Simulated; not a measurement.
System: P, space group Pm-3m (No. 221).

Starting cell:
```
CELL_PARAMETERS angstrom
2.43735 0.00000 0.00000
0.00000 2.43735 0.00000
0.00000 0.00000 2.43735
ATOMIC_POSITIONS crystal
P 0.00000 0.00000 0.00000
```

One of the inputs:
```
crystal:
  lattice:
    - [2.4614804167, 0.0, 0.0]
    - [0.0, 2.4614804167, 0.0]
    - [0.0, 0.0, 2.4614804167]
  atoms:
    - { symbol: P, position: [0.0, 0.0, 0.0] }
basis:
  ecutwfc: 500
kpoints:
  mp_grid: { grid: [18, 18, 18] }
hamiltonian:
  xc: r2scan
scf:
  occupations: { method: gaussian, width: 0.1 }
output:
  forces: true
  stress: true
  eigenvalues: true
```

Run as:
```bash
dft run input.yaml --threads 1 --pin off --max-ram 2560MiB --backend cpu --events-out ev --progress --plain --runs-dir out
```

How it was computed, with an electronic-structure code: third-order Birch-Murnaghan fit to density functional energies at scaled volumes of the given relaxed cell, shape and atoms relaxed at each volume (as far as symmetry leaves them free); energies count from the fitted minimum; plane waves with PAW datasets, Γ-centred k mesh. Level: r2SCAN, no spin polarisation.

wave cutoff 500 eV; k mesh 18×18×18; occupations Gaussian; smearing width 0.1 eV.

Predict the energy above the minimum and pressure against volume. The volume takes the values 13.611, 14.045, 14.479, 14.914, 15.348 Å³/atom.

A third-order Birch–Murnaghan fit gives V0 = 14.48 Å³/atom, B0 = 113 GPa and B′ = 4.3. The energy above the minimum is 20.4 meV/atom at volume 13.611 Å³/atom and 16.8 meV/atom at 15.348 Å³/atom; the lowest computed point is at volume 14.479 Å³/atom (0.1 meV/atom). The pressure falls from 8.19 GPa at volume 13.611 Å³/atom to −6.03 GPa at 15.348 Å³/atom, and changes sign near 14.48 Å³/atom. The solid is metallic at every point.

```
volume (Å³/atom)  energy above the minimum (meV/atom)  pressure (GPa)
          13.611                                 20.4            8.19
          14.045                                  4.7            3.68
          14.479                                  0.1            0.00
          14.914                                  4.4           -3.10
          15.348                                 16.8           -6.03
```

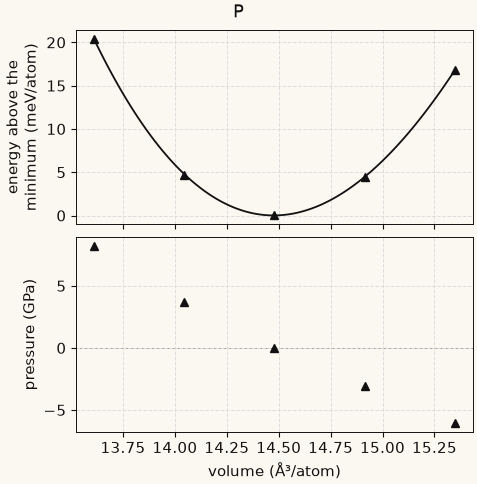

Wall times, where recorded: r2SCAN single point (4 runs), 3.4 to 3.8 s each; r2SCAN cell relaxation, 16 s. They ran on one thread of Intel Xeon Platinum 8259CL (Skylake/Cascade Lake). Each time covers all that its run computed. The hosts were shared with other jobs. The program was a development build.
